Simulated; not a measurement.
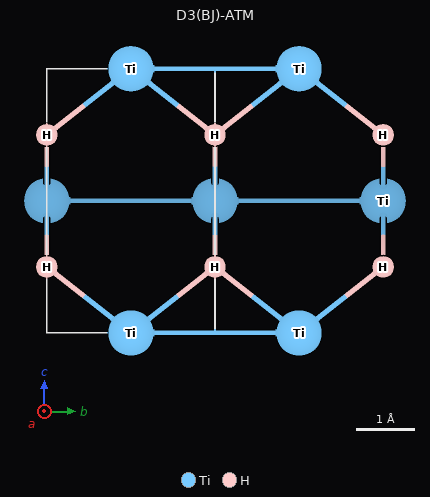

A crystal of TiH (set up in P4_2/mmc), relaxed (cell and atoms) with several dispersion corrections. The picture shows the result with D3(BJ)-ATM. A ball-and-stick model of the cell of the calculation, repeated 1 × 2 × 1 with one cell outlined, seen along the a axis.

Computed with an electronic-structure code: PBE, built-in PAW. (plane-wave cutoff 420 eV; k-point mesh 9 × 9 × 6; occupations fermi-dirac; smearing width 0.05 eV; no spin polarisation; cell and atoms relaxed; force threshold 0.01 eV/Å)

```json
{"dispersion correction": "D3(BJ)", "volume (Å³/atom)": "?", "a (Å)": "?", "c (Å)": "?"}
{"dispersion correction": "D3(BJ)-ATM", "volume (Å³/atom)": "9.637", "a (Å)": "2.906", "c (Å)": "4.564"}
{"dispersion correction": "none", "volume (Å³/atom)": "9.999", "a (Å)": "2.947", "c (Å)": "4.605"}
{"dispersion correction": "D4", "volume (Å³/atom)": "9.782", "a (Å)": "2.921", "c (Å)": "4.586"}
```

> One row is withheld. What does the calculation give there?

With D3(BJ) the volume is the smallest of the series, below D3(BJ)-ATM (9.637). The calculation gives 9.549 Å³/atom (a = 2.896 Å, c = 4.554 Å). In order of volume: D3(BJ) < D3(BJ)-ATM < D4 < none; the spread is 4.7 %.

Whether another phase lies lower wasn't checked.

Time and hardware: 4 timed runs behind this (inputs of 4 atoms) took 5.2 to 8.1 s of wall time each, on 2 threads of Arm Neoverse V2. Among them: PBE cell relaxation, 5.2 s; PBE+D3(BJ) cell relaxation, 6.5 s; PBE+D4 cell relaxation, 6.5 s. Each time covers all that its run computed. The hosts were shared with other jobs. The program was a development build.
